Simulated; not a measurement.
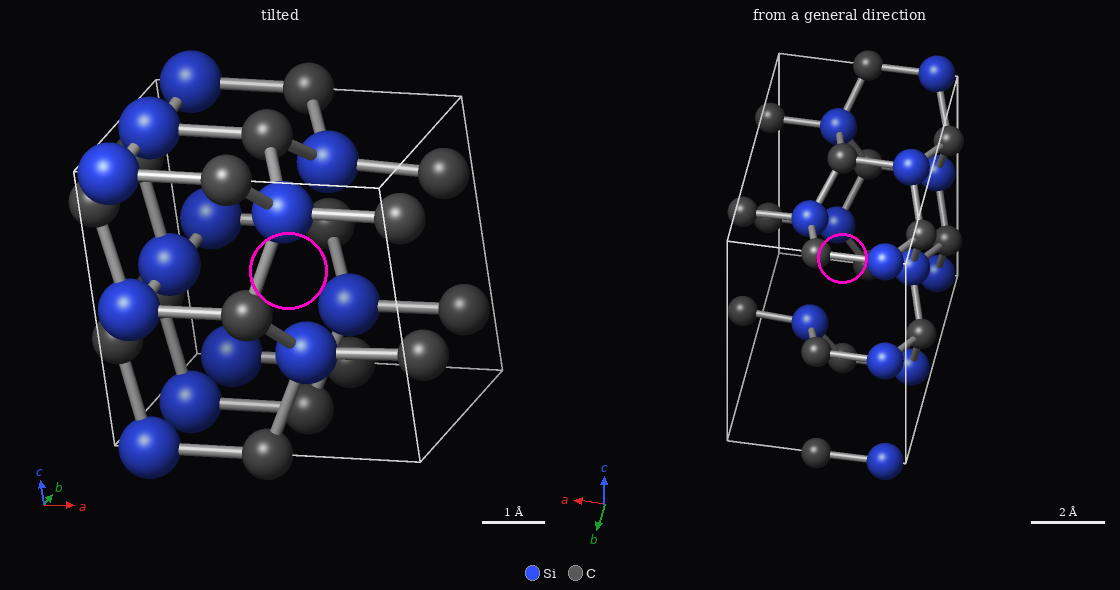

Structure drawing (ball-and-stick), viewed slightly off an axis and from a general direction. The wireframe shows the supercell. The host is SiC, in a cell of 16 sites, and the cell carries a charge of +1. A ring marks the defect's site.

**Name the defect and give its surroundings.**

A carbon vacancy. Around the empty site lie four Si at about 2.0 Å.

The numbers come from DFT PBE, scalar-relativistic, plane waves, PAW, using E_cut = 420 eV, k-points on a 1×1×1 grid, Gaussian smearing of 0.01 eV, collinear spins.

**Does the defective cell carry a moment?**

Yes, a net moment of 1.0 μB per cell in this solution.

The atoms were relaxed in the host's cell with DFT PBE, scalar-relativistic, plane waves, PAW.

Cost: the PBE relaxation behind this (15 atoms in its input) took 4 s (wall time) on 4 threads of Arm Neoverse V1, with a peak memory of 0.35 GiB. The machine was shared, so the time is rough. The program was a development build.
